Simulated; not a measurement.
System: ScIr2.

```
CELL_PARAMETERS angstrom
3.62535 -3.62535 0.00000
0.00000 3.62535 3.62535
-7.37491 -7.37491 7.37491
ATOMIC_POSITIONS crystal
Sc 0.66667 0.33333 0.20897
Sc 0.00000 0.00000 0.87564
Sc 0.33333 0.66667 0.54230
Sc 0.00000 0.00000 0.12436
Sc 0.66667 0.33333 0.45770
Sc 0.33333 0.66667 0.79103
Ir 0.50000 0.00000 0.00000
Ir 0.16667 0.33333 0.33333
Ir 0.83333 0.66667 0.66667
Ir 0.50000 0.50000 0.00000
Ir 0.83333 0.16667 0.66667
Ir 0.16667 0.83333 0.33333
Ir 0.00000 0.00000 0.50000
Ir 0.33333 0.66667 0.16667
Ir 0.66667 0.33333 0.83333
Ir 0.00000 0.50000 0.00000
Ir 0.33333 0.16667 0.66667
Ir 0.66667 0.83333 0.33333
```

Space group R-3m; changed on purpose from its base cell (biaxial strain in the a-b plane, c and atoms relaxed: -1.0 %); computed pressure about 3 GPa in this cell; computed without spin polarisation.

These are results of DFT PBEsol, scalar-relativistic, plane waves, PAW, not measurements.

### What will maps of the valence pseudo-density and electron localisation function show?

Sc–Ir (3.02 Å): the density is about 0.23 e/Å³ at the midpoint, with its minimum of 0.19 e/Å³ about 1.3 Å from Sc; the ELF is about 0.30 at the midpoint.
Sc–Sc (3.18 Å): ρ is about 0.09 e/Å³ halfway; the ELF is about 0.05 at the midpoint (no localised pair shows between them).

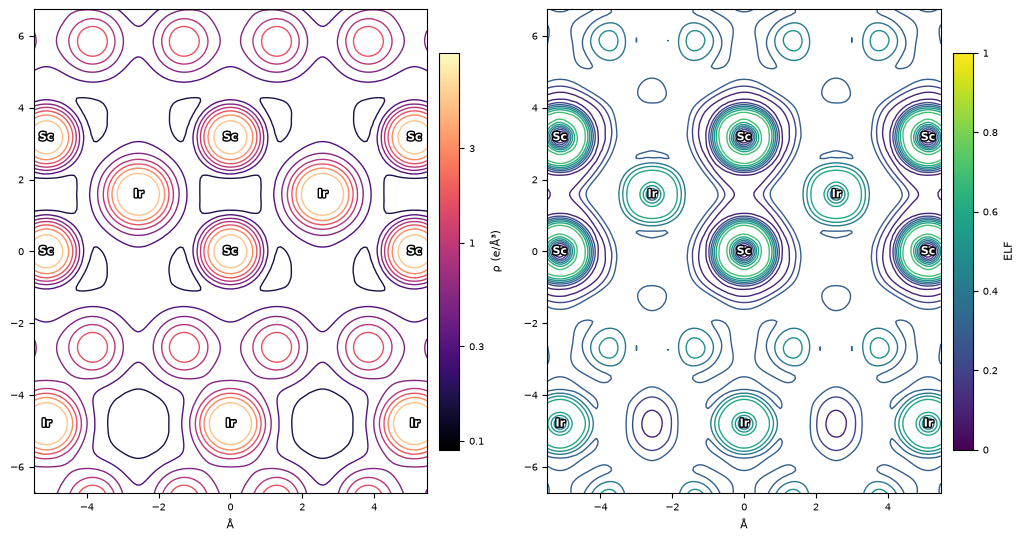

Computed valence pseudo-density and electron localisation function on the (100) plane of the conventional cell, in this order. Atoms just off the plane (Ir, 0.7 Å away) can leave unmarked features too.

Cost: the PBEsol cell relaxation behind this (6 atoms in its input) took 92 s (wall time) on one thread of Arm Neoverse V2, with a peak memory of 0.54 GiB. The command was `dft run input.yaml --threads 1 --pin off --max-ram 2560MiB --backend cpu --events-out ev --progress --plain --runs-dir out`. The host was shared, so the time is rough. The program was a development build.
